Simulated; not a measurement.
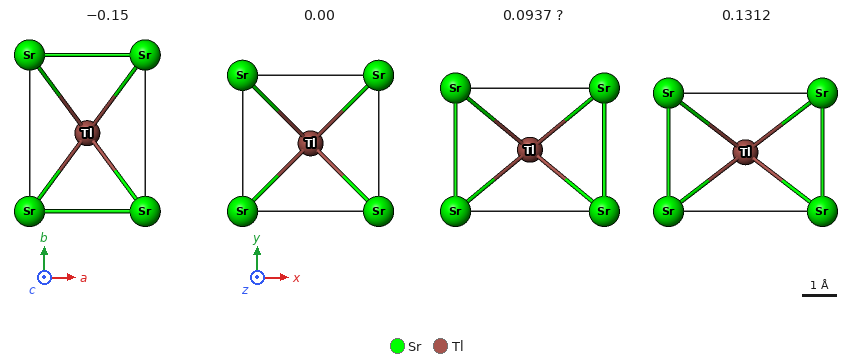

Solid SrTl (Pm-3m): the cell is strained along x and oppositely along y, with the atoms kept at their fractional coordinates. x, y and z are the Cartesian axes of the input. Style: ball-and-stick. Shown: the cell of the calculation, along the c axis.

Level of theory: DFT PBE, scalar-relativistic, plane waves, PAW. (plane-wave cutoff 420 eV; k-point mesh 14 × 14 × 14; occupations gaussian; smearing width 0.15 eV; no spin polarisation). Energies (free energies at the smearing named) are counted from the relaxed crystal.

```tsv
strain	E − E(ref) (meV/atom)
−0.1500	112.5
−0.0750	28.1
0.0000	0.0
0.0375	8.2
0.0937	?
0.1125	61.3
0.1312	84.7
```

> One row is withheld. What is its energy?

A straight line between the two neighbours gives 48.0 meV/atom. A cubic through the four nearest rows (0.0000, 0.0375, 0.1125, 0.1312) gives, with Lagrange weights, (−0.0716)(0.0) + (0.2507)(8.2) + (1.2516)(61.3) + (−0.4306)(84.7) = 42.3 meV/atom. The calculation gives 42.4 meV/atom, so the cubic is 0.1 meV/atom too low and the straight line 5.6 meV/atom too high, as the curve bends upwards here.

The whole profile:

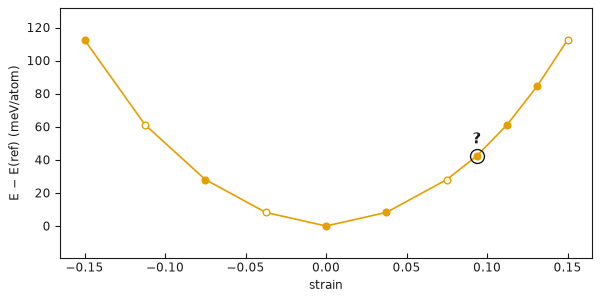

Run times: 7 of the runs behind this (PBE single point; inputs of 2 atoms) took 6 to 29 s of wall time each (median 24 s), on one thread of AMD EPYC 7R43 (Zen 3). Launch command: `dft run input.yaml --threads 1 --pin off --max-ram 2560MiB --backend cpu --events-out ev --progress --plain --runs-dir out`. The hosts were shared with other jobs. The program was a development build.
